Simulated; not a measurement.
The calculation's input:

```
crystal:
  lattice:
    - [0.0, 3.41, 3.41]
    - [3.41, 0.0, 3.41]
    - [3.41, 3.41, 0.0]
  atoms:
    - { symbol: Ba, position: [0.0, 0.0, 0.0] }
    - { symbol: Te, position: [0.5, 0.5, 0.5] }
basis:
  ecutwfc: 420
  fft_grid_basis: typed
kpoints:
  mp_grid: { grid: [8, 8, 8] }
hamiltonian:
  xc: pbesol
  pseudopotentials: { kind: paw }
scf:
  occupations: { method: gaussian, width: 0.05 }
output:
  forces: true
  stress: true
  eigenvalues: true
  bader: true
  write_density: true
  volumetric_format: npy
  elf: true
```

Command:

```sh
dft run input.yaml --threads 1 --pin off --max-ram 2560MiB --backend cpu --events-out ev --progress --plain --runs-dir out
```

The picture shows the conventional cell (a = 6.82 Å, b = 6.82 Å, c = 6.82 Å, α = 90.00°, β = 90.00°, γ = 90.00°).

Space group Fm-3m.

These are results of DFT PBEsol, scalar-relativistic, plane waves, PAW, not measurements.

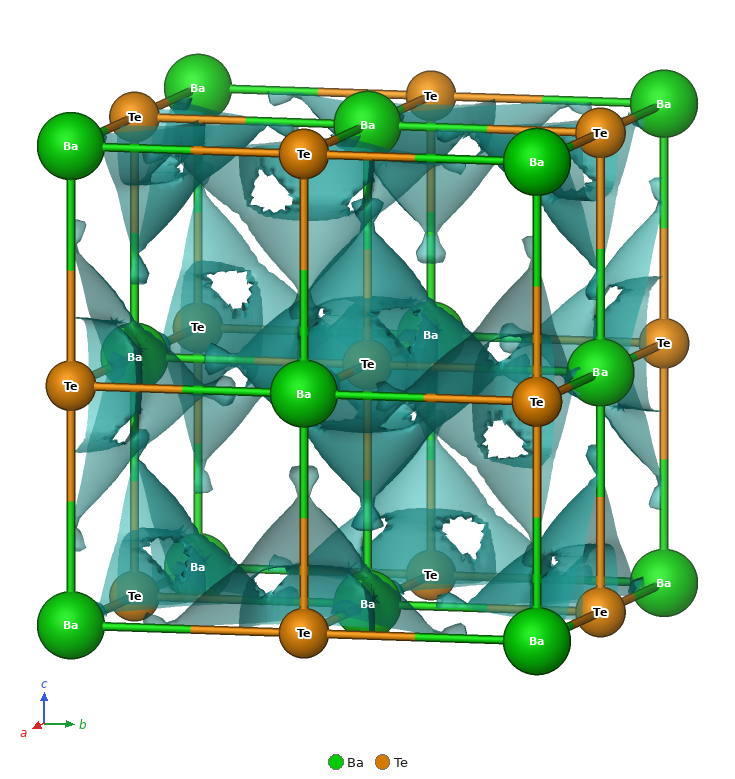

BaTe. Density of the crystal less the sum of free-atom densities: teal surfaces at +0.02, none at −0.02 e/Å³, in the conventional cell seen slightly off an axis (the regions close to the nuclei are left out). Cores are masked to 1.0 Å (Ba) and 0.9 Å (Te).

The plotted fields are those of the smooth pseudo-waves, so they aren't physical inside the PAW spheres.

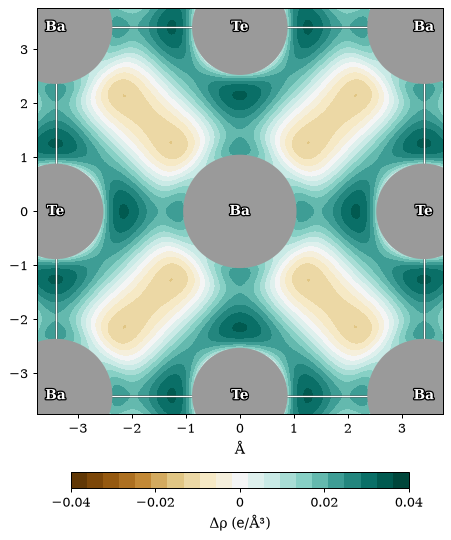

Also shown: a map on the (010) plane of the conventional cell, with grey discs over the atomic cores.

**Read the map: where is density gained and where lost?**

Ba–Te (3.41 Å): Δρ is +0.02 e/Å³ at the midpoint. Over the whole cell, outside the masked cores, the largest gain, 0.03 e/Å³, lies 1.3 Å from a tellurium nucleus, and the largest loss, 0.02 e/Å³, lies 1.8 Å from a barium nucleus. The rearranged charge, half the integral of |Δρ|, is about 0.23 e an atom. Bader charges: Ba +1.30 and Te −1.30 e.

Time and hardware: the run behind this (2 atoms in its input) took 17 s on one thread of Arm Neoverse N1, with a peak memory of 0.36 GiB. The host was shared, so the time is rough. The program was a development build.
